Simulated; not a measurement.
**Ni₁₂O (slab): density, localisation and related maps**

Input file:

```
crystal:
  lattice:
    - [4.9764658027, 0.0, 0.0]
    - [0.0, 4.9764658027, 0.0]
    - [0.0, 0.0, 20.4094403098]
  atoms:
    - { symbol: Ni, position: [0.25, 0.25, 0.195987736], spin: 0.85 }
    - { symbol: Ni, position: [0.25, 0.75, 0.195987736], spin: 0.85 }
    - { symbol: Ni, position: [0.75, 0.25, 0.195987736], spin: 0.85 }
    - { symbol: Ni, position: [0.75, 0.75, 0.195987736], spin: 0.85 }
    - { symbol: Ni, position: [0.0, 0.0, 0.2795145679], spin: 0.76 }
    - { symbol: Ni, position: [0.0, 0.5, 0.2795145679], spin: 0.76 }
    - { symbol: Ni, position: [0.5, 0.0, 0.2795145679], spin: 0.76 }
    - { symbol: Ni, position: [0.5, 0.5, 0.2795145679], spin: 0.76 }
    - { symbol: Ni, position: [0.25, 0.25, 0.3630398579], spin: 0.85 }
    - { symbol: Ni, position: [0.25, 0.75, 0.3630398579], spin: 0.85 }
    - { symbol: Ni, position: [0.75, 0.25, 0.3630398579], spin: 0.85 }
    - { symbol: Ni, position: [0.75, 0.75, 0.3630398579], spin: 0.85 }
    - { symbol: O, position: [0.5, 0.5, 0.3983176504], spin: 2.0 }
basis:
  ecutwfc: 420
kpoints:
  mp_grid: { grid: [6, 6, 1] }
hamiltonian:
  xc: pbe
  pseudopotentials: { kind: paw, paw: { folder: soft_1 } }
scf:
  occupations: { method: gaussian, width: 0.1 }
output:
  forces: true
  eigenvalues: true
  populations: true
  write_density: true
  write_potential: true
  elf: true
  volumetric_format: npy
magnetization:
  spin_polarized: true
efield:
  axis: 3
  dipole_correction: true
  ramp_width: 0.04
```

Launched as:

```sh
dft run input.yaml --threads 8 --pin off --max-ram 22528MiB --backend cpu --events-out ev --progress --plain --runs-dir out
```

A point of a scan over the structure, not its minimum; not relaxed (largest force 1.3 eV/Å); the SCF solution may not be the lowest one; PAW files of the earlier set (soft_1); spin-polarised.

All numbers below come from DFT PBE, scalar-relativistic, plane waves, PAW.

In a PAW calculation such maps are meaningful between the atoms, not at the nuclei.

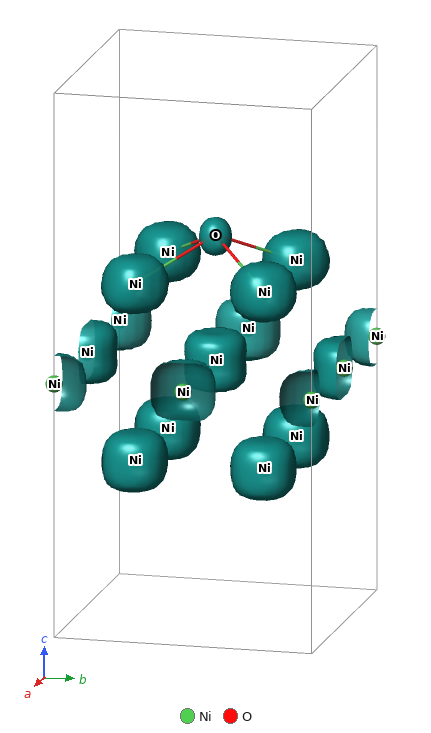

Figure 1. Isosurface of the magnetisation density (up minus down) at +0.15 e/Å³ (teal), seen slightly off an axis. Sticks mark near contacts.

Q: Describe the spin distribution.

A: The largest spin moments sit on Ni: +0.8 μB (×7) and +0.6 μB (×5) in one cell of 13 atoms, with smaller moments on O (up to +0.12 μB): parallel main moments (a ferromagnetic arrangement) in this solution. The cell of the calculation (13 atoms) carries 8.3 μB of net spin moment.

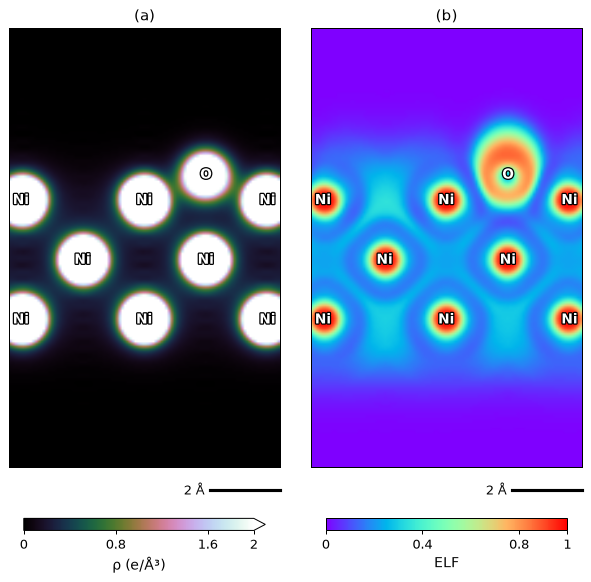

Figure 2. (a) valence pseudo-density; (b) electron localisation function on the (110) plane of the calculation cell, a cut from vacuum to vacuum.

Q: What do the fields say about this system?

A:
- The plane passes through Ni and O nuclei.
- Ni–O (1.90 Å): ρ is about 0.73 e/Å³ halfway; the ELF peaks at about 0.80 in the valence shell of O, 0.6 Å from its nucleus, and is about 0.20 at the midpoint: no shared electron pair shows on this line.
- The density dies away to nearly zero in the vacuum.
- The features right at Ni lie inside the PAW spheres, where the map follows smoothed inner orbitals and isn't to be read closely.

Time and hardware: the PBE single point behind this (13 atoms in its input) took 78 s on 8 threads of Arm Neoverse N1, with a peak memory of 3.2 GiB. The host was shared with other jobs. The program was a development build.
